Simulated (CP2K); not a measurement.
# A series of single points on Ta

System: Ta (Im-3m, 1 atom in the cell).
Method: Kohn-Sham DFT of a periodic cell, r2SCAN, GTH-SCAN with UZH-TZVP basis, no spin polarisation (CP2K 2026.2).

The 6 runs differ only in the geometry, by an even scaling of the cell at fixed fractional positions. The structure derives from an entry of the Crystallography Open Database.

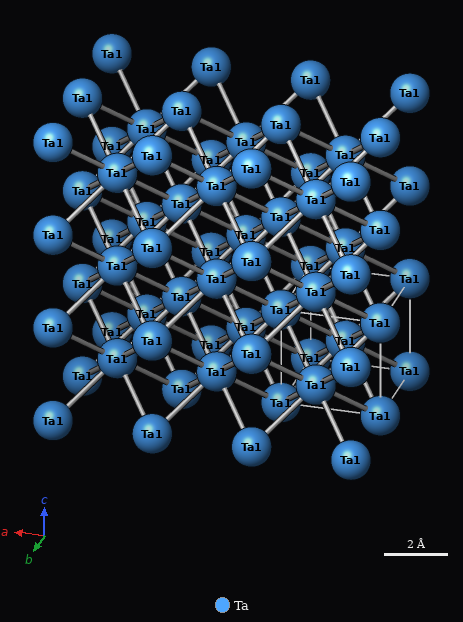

Figure 1. The structure of run 4 (ball-and-stick view of the cell 2 times as large as that of the calculation, set on its symmetry axes, repeated 3 × 2 × 3, seen at an oblique angle; atoms are numbered from 1 in the order of the input). An atom can appear more than once, as a periodic image.

### Input of run 4
```
&GLOBAL
  PROJECT ta_eos
  RUN_TYPE ENERGY_FORCE
  PRINT_LEVEL LOW
&END GLOBAL
&FORCE_EVAL
  METHOD QS
  STRESS_TENSOR ANALYTICAL
  &DFT
    BASIS_SET_FILE_NAME BASIS_MOLOPT_UZH
    POTENTIAL_FILE_NAME POTENTIAL_UZH
    WFN_RESTART_FILE_NAME previous-RESTART.kp
    &MGRID
      CUTOFF 675
      REL_CUTOFF 60
      NGRIDS 4
    &END MGRID
    &QS
      METHOD GPW
      EPS_DEFAULT 1.0E-10
    &END QS
    &KPOINTS
      SCHEME MONKHORST-PACK 11 11 11
      GAMMA_CENTERED T
      SYMMETRY T
      SYMMETRY_BACKEND SPGLIB
    &END KPOINTS
    &SCF
      SCF_GUESS RESTART
      EPS_SCF 1.0E-6
      MAX_SCF 100
      ADDED_MOS 11
      CHOLESKY OFF
      EPS_EIGVAL 1.0E-7
      &DIAGONALIZATION ON
        ALGORITHM STANDARD
      &END DIAGONALIZATION
      &MIXING ON
        METHOD BROYDEN_MIXING
        ALPHA 0.4
        BETA 1.5
        NBUFFER 8
      &END MIXING
      &SMEAR ON
        METHOD FERMI_DIRAC
        ELECTRONIC_TEMPERATURE 580.23
      &END SMEAR
    &END SCF
    &XC
      &XC_FUNCTIONAL
        &MGGA_X_R2SCAN
        &END MGGA_X_R2SCAN
        &MGGA_C_R2SCAN
        &END MGGA_C_R2SCAN
      &END XC_FUNCTIONAL
    &END XC
    &PRINT
      &KPOINTS ON
      &END KPOINTS
      &MULLIKEN ON
      &END MULLIKEN
      &MO ON
        ENERGIES T
        OCCUPATION_NUMBERS T
        &EACH
          QS_SCF 0
        &END EACH
        ADD_LAST NUMERIC
      &END MO
    &END PRINT
  &END DFT
  &SUBSYS
    &CELL
      ABC 2.8790424748 2.8790424748 2.8790424749
      ALPHA_BETA_GAMMA 109.4712206350 109.4712206333 109.4712206341
      PERIODIC XYZ
    &END CELL
    &COORD
      SCALED
      Ta  0.0000000000 0.0000000000 0.0000000000
    &END COORD
    &KIND Ta
      BASIS_SET TZVP-MOLOPT-SCAN-GTH-q13
      POTENTIAL GTH-SCAN-q13
    &END KIND
    &PRINT
      &ATOMIC_COORDINATES ON
      &END ATOMIC_COORDINATES
      &CELL ON
      &END CELL
      &SYMMETRY ON
      &END SYMMETRY
    &END PRINT
  &END SUBSYS
  &PRINT
    &FORCES ON
    &END FORCES
    &STRESS_TENSOR ON
    &END STRESS_TENSOR
  &END PRINT
&END FORCE_EVAL
```

Command:
```bash
OMP_NUM_THREADS=1 cp2k.psmp -i ta_eos.inp -o ta_eos.out
```

Run 2 has the same physical settings and fractional positions; its lattice vectors (Å) are:
```
   2.821446    0.000000    0.000000
  -0.940482    2.660085    0.000000
  -0.940482   -1.330042    2.303701
```

### Results, with one run withheld

```csv
run,volume per atom (Å³),"free energy per atom, from the lowest run given (meV)",pressure (GPa)
1,16.930,17.48,8.80
2,17.290,?,?
3,17.650,0.00,−0.68
4,18.371,20.65,−8.22
5,18.731,42.76,−11.39
6,19.091,71.64,−14.25
```

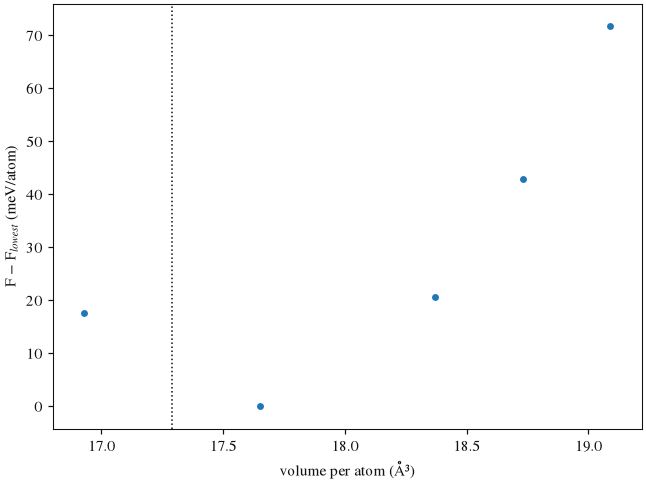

Figure 2. Free energy per atom of the runs given; the dotted line marks run 2.

Estimate the energy of run 2 from the others.

A cubic polynomial in V^(−2/3) (the Birch–Murnaghan form), fitted to the 5 runs given, misses them by under 0.01 meV per atom. With x = V^(−2/3) − 0.14492 Å⁻², it reads F = 9.8739 − 6847.6 x + 1.1671e+06 x² + 2.1637e+06 x³ (meV per atom). At run 2 it gives 3.43 meV per atom, and the run itself gives 3.41. The slope of the fit gives a pressure −dF/dV of 3.80 GPa there, and the run prints 3.80 GPa. The fit has its minimum at 17.594 Å³ per atom, where V d²F/dV² gives 210 GPa: the bulk modulus at this level, since symmetry fixes the shape and the positions.

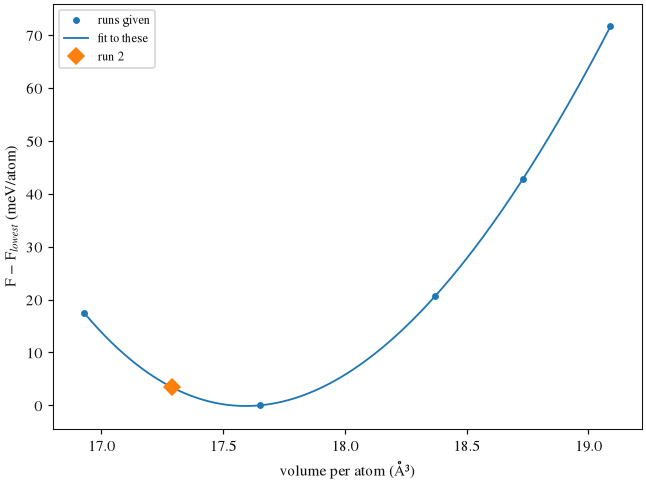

Figure 3. The fit and the withheld run.

### Some lines of the output (run 2)
```
[...]
 CELL| Volume [angstrom^3]:                                            17.289936
 CELL_REF| Volume [angstrom^3]:                                        17.289936
                        Smear method:                                FERMI_DIRAC
  Step     Update method      Time    Convergence         Total energy    Change
  Fermi energy:                                                 0.49072690600974
  Total energy:                                               -58.02354408842896
  Total energy (extrapolated to T->0):                        -58.02344081902722
 MO| E(Fermi):            0.490727 a.u.         13.353358 eV
```

Notes: Spin–orbit coupling is left out, which matters for Ta.

Cost: 6 timed runs behind this (r2SCAN single point) took 2.7 to 3.2 min of wall time each (median 2.9 min), on one thread of Arm Neoverse V1. The hosts were shared with other jobs, which can slow a run.
